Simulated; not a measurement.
Run report: Zr₂Rh, single-point calculation

- system: Zr₂Rh (I4/mcm, 6 atoms in the cell)
- method: DFT r2SCAN, scalar-relativistic, plane waves, PAW, no spin polarisation

The structure derives from an entry of the Crystallography Open Database. Figures and captions count atoms from 1; the log counts them from 0 in places.

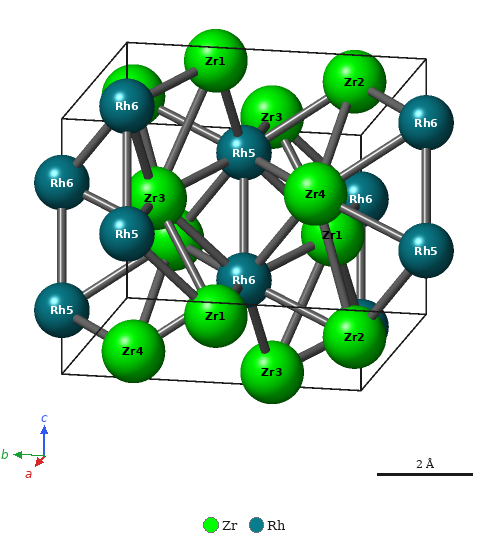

The structure (ball-and-stick view of the cell 2 times as large as that of the calculation, set on its symmetry axes, seen at an oblique angle; atoms are numbered from 1 in the order of the input). An atom can appear more than once, as a periodic image.

### Results in brief

```json
{"quantity": "outcome", "value": "converged"}
{"quantity": "space group (tolerance 0.01 Å)", "value": "I4/mcm (140)"}
{"quantity": "electrons treated", "value": "82"}
{"quantity": "free energy", "value": "−29614.1970 eV"}
{"quantity": "Fermi energy", "value": "16.142 eV"}
{"quantity": "gap on the k-point mesh", "value": "none (metallic)"}
{"quantity": "pressure", "value": "0.96 GPa"}
{"quantity": "largest force (length of the vector)", "value": "0.073 eV/Å"}
{"quantity": "hardware", "value": "2 threads of Arm Neoverse N1, 98 GiB of memory available, shared host"}
{"quantity": "wall time", "value": "74 s (CPU time 2.4 min)"}
{"quantity": "peak memory", "value": "0.84 GiB"}
```

### Input
```yaml
crystal:
  lattice:
    - [-3.248, 3.248, 2.8025]
    - [3.248, -3.248, 2.8025]
    - [3.248, 3.248, -2.8025]
  atoms:
    - { symbol: Zr, position: [0.6667, 0.1667, 0.8334] }
    - { symbol: Zr, position: [0.1667, 0.3333, 0.5] }
    - { symbol: Zr, position: [0.3333, 0.8333, 0.1666] }
    - { symbol: Zr, position: [0.8333, 0.6667, 0.5] }
    - { symbol: Rh, position: [0.25, 0.25, 0.0] }
    - { symbol: Rh, position: [0.75, 0.75, 0.0] }
basis:
  ecutwfc: 500
  fft_grid_basis: typed
kpoints:
  mp_grid: { grid: [8, 8, 8] }
hamiltonian:
  xc: r2scan
  pseudopotentials: { kind: paw }
scf:
  occupations: { method: gaussian, width: 0.05 }
output:
  forces: true
  stress: true
  eigenvalues: true
  bader: true
  write_density: true
  volumetric_format: npy
  elf: true
```

Run as:
```bash
dft run input.yaml --threads 2 --pin off --max-ram 4096MiB --backend cpu --events-out ev --progress --plain --runs-dir out
```

### The program's output
```
Engine: dft, aarch64-unknown-linux-gnu
Pseudopotentials: kind: paw
Pseudopotential: Zr, paw, valence charge 12, recommended cutoff 500 eV (meta_gga), Zr.paw
Pseudopotential: Rh, paw, valence charge 17, recommended cutoff 500 eV (meta_gga), Rh.paw
Functional definition: r2SCAN
  parameter k0 = 0.174
  parameter k1 = 0.065
  parameter a1 = 4.9479
  exchange = r2scan_x(k0 = k0, k1 = k1, a1 = a1)
  correlation = r2scan_c
Crystal: 6 atoms, lattice volume = 118.260 Å³
Basis set: ecut = 500 eV, 3023 PW (Γ), exchange–correlation on 160×160×160 points (64 copies of the dense FFT grid, shifted against one another)
Bands: 50, of which v1, the nominal top of the filled ones, is band 41 counted from 1 (40 counted from 0)
Symmetry: 16 space group operations
Space group: I4/mcm (ITA 140), of the structure as read, at distance tolerance 4.9e-5 Å
k-points: 59 of 512
Non-local potential: Zr, projectors of the file, l = 0: 3, l = 1: 2, l = 2: 2, l = 3: 2
Non-local potential: Rh, projectors of the file, l = 0: 3, l = 1: 2, l = 2: 2, l = 3: 1
PAW form: soft (Blöchl's): semilocal exchange-correlation on the pseudo side does not see the compensation charge
PAW frozen core: Zr, regenerated for the run's functional (the file was generated under x = pbe(κ = 0.804, μ = 0.2195149727645171), c = pbe(β = 0.06672455060314922))
PAW frozen core: Rh, regenerated for the run's functional (the file was generated under x = pbe(κ = 0.804, μ = 0.2195149727645171), c = pbe(β = 0.06672455060314922))
PAW one-centre angular grid: Zr, 590 points (default); XC on 160 Gauss nodes
PAW one-centre angular grid: Rh, 590 points (default); XC on 160 Gauss nodes
Initial density: superposition of atomic densities (neutral atoms: chi_scale 0, normalization atom), corrected by the library's trained network
Initial wavefunctions: pseudopotential atomic-orbital guess
Functional: x = r2scan, c = r2scan; τ floored in thin density (d = 2e-4 eV/Å³)
SCF iter   1: F=—  HF=-29614.116233 eV  |F-HF|=—  |Δ(HF+E_count)|=         —  Δρ=1.28e-2  dr2=3.40e-1  dr2_τ=5.43e-2  ethr=1.77e-3  ⟨swp⟩=4.7  Hψ=9431  notcnv=0  defer=11
preconditioner: auto → Kerker (q_TF=auto, 2.567 Å⁻¹)  [metal: Δε(μ)=0.013 eV  Ē_g=4.342 eV  σ=0.050 eV  W_gap=0.15  n_scr=34 (ndim 8)  ℏωp=19.9 eV  f_vac=0.000  D(μ)=8.37/eV (n_scr^D=86)]
SCF iter   2: F=—  HF=-29614.194684 eV  |F-HF|=—  |Δ(HF+E_count)|=   7.85e-2  Δρ=7.12e-3  dr2=3.54e-2  dr2_τ=1.39e-2  ethr=4.15e-4  ⟨swp⟩=2.2  Hψ=4824  notcnv=0  defer=132
SCF iter   3: F=—  HF=-29614.196745 eV  |F-HF|=—  |Δ(HF+E_count)|=   2.06e-3  Δρ=3.58e-3  dr2=1.45e-2  dr2_τ=4.11e-4  ethr=4.32e-5  ⟨swp⟩=2.1  Hψ=4202  notcnv=0  defer=132
SCF iter   4: F=—  HF=-29614.196881 eV  |F-HF|=—  |Δ(HF+E_count)|=   1.37e-4  Δρ=8.05e-4  dr2=1.13e-3  dr2_τ=5.11e-5  ethr=1.77e-5  ⟨swp⟩=3.0  Hψ=5458  notcnv=0  defer=132
SCF iter   5: F=—  HF=-29614.197039 eV  |F-HF|=—  |Δ(HF+E_count)|=   1.58e-4  Δρ=4.00e-4  dr2=3.06e-4  dr2_τ=1.67e-5  ethr=1.38e-6  ⟨swp⟩=2.0  Hψ=3795  notcnv=0  defer=132
SCF iter   6: F=—  HF=-29614.197046 eV  |F-HF|=—  |Δ(HF+E_count)|=   6.34e-6  Δρ=5.16e-5  dr2=3.26e-6  dr2_τ=5.48e-7  ethr=3.73e-7  ⟨swp⟩=2.0  Hψ=3758  notcnv=0  defer=132
SCF iter   7: F=—  HF=-29614.197048 eV  |F-HF|=—  |Δ(HF+E_count)|=   2.84e-6  Δρ=1.47e-5  dr2=2.95e-7  dr2_τ=9.02e-9  ethr=3.97e-9  ⟨swp⟩=2.0  Hψ=4253  notcnv=0  defer=132
SCF iter   8: F=-29614.197048 eV  HF=-29614.197048 eV  |F-HF|=1.78e-8  |Δ(HF+E_count)|=   1.06e-7  Δρ=5.05e-6  dr2=3.62e-8  dr2_τ=2.74e-9  ethr=1.22e-10  ⟨swp⟩=9.0  Hψ=11588  notcnv=0
SCF 1 converged in 8 iterations: F = -29614.197048 eV  dr2 = 3.62e-8
  greatest PAW one-centre occupation: 1.000 electrons in one spin orbital (limit 2), on the Rh atom at site 5 (counted from 0), in its partial waves of l = 0
```

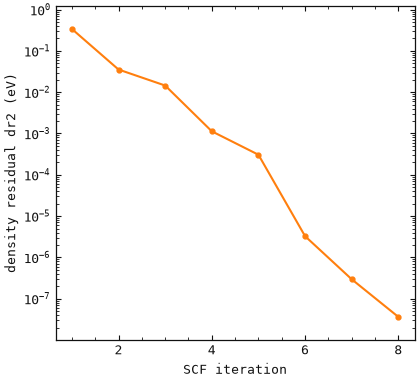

Convergence of the self-consistent field: density residual dr2 against the SCF iteration. The residual falls at every step.

```
SCF converged after 8 iterations
Free energy (F): -29614.197048 eV
Harris-Foulkes:  -29614.197048 eV  (|F-HF|=1.78e-8)
Internal energy: -29614.186104 eV  (E = F + TS)
E sigma→0 (E₀):  -29614.191576 eV
Entropy (-TS):   -0.010945 eV (-1.824 meV/atom)
Fermi energy:    16.141718 eV
--- Per-component energies (eV) ---
  E_band       = -730.806388
  E_kinetic    = 2478.199534
  E_local      = -6975.147103  (includes V_loc(G=0)·N_el)
  E_nonlocal   = 1028.385948
  E_hartree    = 2496.914686
  E_xc         = -1057.490551
  E_vxc        = -1475.716401  (∫ρ·V_xc dr)
  E_paw        = -19092.337680  (= ΣΔE_a)
  E_vpaw       = -873.782784  (= ΣTr[D̂ρ^β])
  E_aug_tail   = 0.001287  (compensation charges beyond the density's cutoff)
  E_vtau       = 93.437087  (kinetic-family band-sum trace: ∫τ·v_τ [+ j·A + Jᵃ·Aᵃ] dr)
  E_ewald      = -8491.313339
  E_core_change = -1.398885  (= ΣΔE_core)
  E_smearing   = -0.010945  (= −TS)
  E_closure    = -0.000000  (closes the sum)
  Σ components = -29614.197048   (vs F -29614.197048, Δ=0.00e0)
--- Forces (eV/Å), atoms counted from 1 ---
  atom   1  Zr    -0.05136931    -0.05136931     0.00000000
  atom   2  Zr     0.05136931    -0.05136931    -0.00000000
  atom   3  Zr     0.05136931     0.05136931     0.00000000
  atom   4  Zr    -0.05136931     0.05136931    -0.00000000
  atom   5  Rh     0.00000000     0.00000000     0.00000000
  atom   6  Rh     0.00000000     0.00000000     0.00000000
  max |Σ_I F_I| component: 2.08e-17 eV/Å
--- Stress (GPa, compression-positive) ---
        0.644545      -0.000000      -0.000000
       -0.000000       0.644545       0.000000
        0.000000       0.000000       1.605768
  P = ⅓ Tr σ = 0.9650 GPa (9.650 kbar)
--- Band table (eV; the first three rows and the last of 59) ---
  k-point 0: bands = ["-64.6034", "-64.5782", "-34.2863", "-34.2115", "-34.1569", "-34.1569", "-31.8455", "-31.7232", "-31.7232", "-31.6944", "-31.6944", "-31.5612", "-11.9016", "-11.7325", "-11.7325", "-11.7307", "-11.6789", "-11.6789", "-11.5801", "-11.4839", "-11.4333", "-11.2832", "-11.2712", "-11.2712", "9.5871", "11.4220", "11.7416", "11.7416", "12.2021", "12.6386", "13.0480", "13.0910", "13.2709", "14.2031", "14.2031", "15.0513", "15.3595", "15.3595", "15.5543", "16.6120", "16.6120", "16.6324", "16.6739", "16.6739", "17.3373", "17.6675", "17.8595", "17.9013", "18.0741", "18.8414"]
  k-point 1: bands = ["-64.6034", "-64.5782", "-34.2837", "-34.2128", "-34.1604", "-34.1575", "-31.8442", "-31.7235", "-31.7202", "-31.6944", "-31.6942", "-31.5612", "-11.8888", "-11.7754", "-11.7472", "-11.7354", "-11.6753", "-11.6242", "-11.5703", "-11.4655", "-11.4475", "-11.2994", "-11.2863", "-11.2724", "9.7459", "11.3885", "11.7678", "11.8165", "12.2690", "12.5860", "13.0334", "13.0822", "13.1039", "14.2256", "14.3263", "14.9798", "15.2733", "15.4640", "15.5635", "16.4280", "16.4838", "16.4870", "16.5827", "16.7265", "17.3804", "17.6937", "17.8524", "18.0709", "18.2535", "18.7656"]
  k-point 2: bands = ["-64.6034", "-64.5782", "-34.2774", "-34.2147", "-34.1701", "-34.1590", "-31.8412", "-31.7244", "-31.7129", "-31.6945", "-31.6936", "-31.5611", "-11.8507", "-11.8135", "-11.7772", "-11.7424", "-11.6619", "-11.5722", "-11.5480", "-11.4833", "-11.4245", "-11.3645", "-11.2962", "-11.2774", "10.1837", "11.3525", "11.7937", "12.0075", "12.4311", "12.4761", "12.7947", "13.0429", "13.0833", "14.2710", "14.5290", "14.5514", "15.1240", "15.3082", "15.8167", "16.1725", "16.1750", "16.3666", "16.5243", "16.7135", "17.3127", "17.7399", "17.9030", "18.5905", "18.6349", "18.6778"]
  k-point 58: bands = ["-64.6033", "-64.5782", "-34.2220", "-34.2220", "-34.2167", "-34.1896", "-31.8287", "-31.7047", "-31.7047", "-31.6930", "-31.6930", "-31.5609", "-11.9510", "-11.9079", "-11.7742", "-11.6411", "-11.6260", "-11.6260", "-11.5627", "-11.4098", "-11.3626", "-11.3626", "-11.3363", "-11.3363", "11.5259", "11.9306", "12.0074", "12.0074", "12.8450", "12.8827", "13.0206", "13.2292", "13.5630", "13.5630", "13.6580", "14.1324", "14.3068", "14.3068", "15.7916", "15.8495", "15.8855", "15.8855", "16.1389", "17.9435", "17.9435", "18.1368", "18.2248", "18.6219", "18.8116", "18.8116"]
--- Bader charges: 6 sites ---
  site symbol  charge [e]  shift [e]
     0     Zr      0.9738     0.0002
     1     Zr      0.9738     0.0002
     2     Zr      0.9738     0.0002
     3     Zr      0.9738     0.0002
     4     Rh     -1.9482     0.0004
     5     Rh     -1.9469     0.0004
  estimated error of the sums over rays = 5.8e-4 e
```

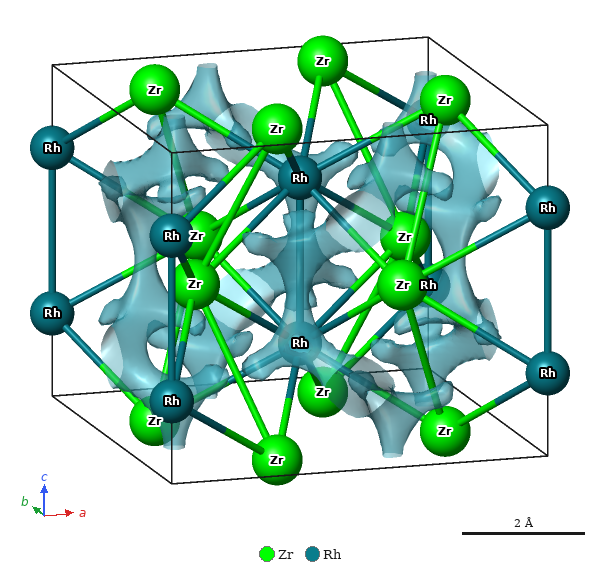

Isosurface of the electron localisation function at 0.45 (cyan), seen slightly off an axis. Only the valence region is drawn (cores and ρ < 0.01 e/Å³ removed). Sticks mark near contacts. The outline is the cell set on symmetry axes. Values along some short contacts: Zr–Rh (2.80 Å): the ELF is about 0.25 at the midpoint (no shared electron pair). Rh–Rh (2.80 Å): the ELF is about 0.35 at the midpoint; no localised pair between them. The fields are those of the smooth PAW valence density.

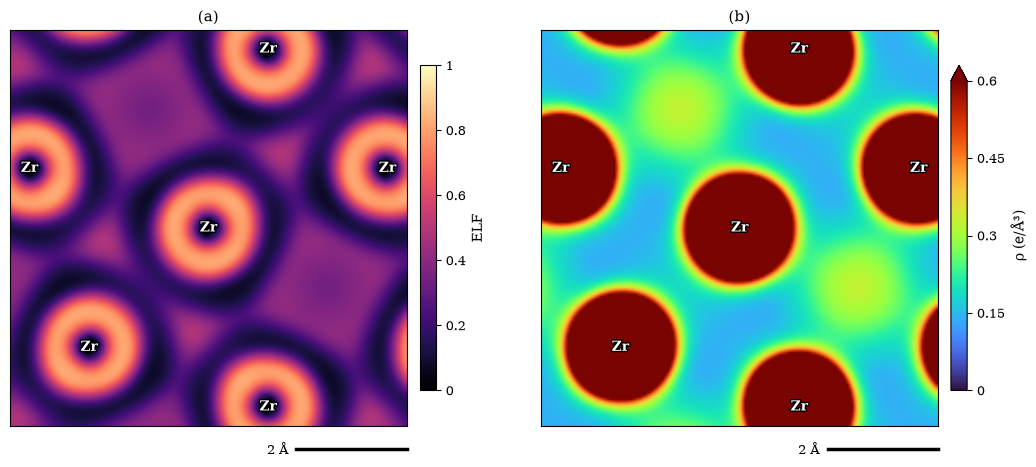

(a) ELF; (b) valence pseudo-density on the (001) plane of the conventional cell. The section cuts through Zr sites. Zr–Zr (3.06 Å): the density is about 0.19 e/Å³ at the midpoint; the ELF is about 0.20 at the midpoint (no shared electron pair). Away from the nuclei the density in this plane falls to 0.14 e/Å³ at its lowest. The strong features right at Zr lie inside the PAW spheres (semicore, d or f shells) and say nothing about bonding.
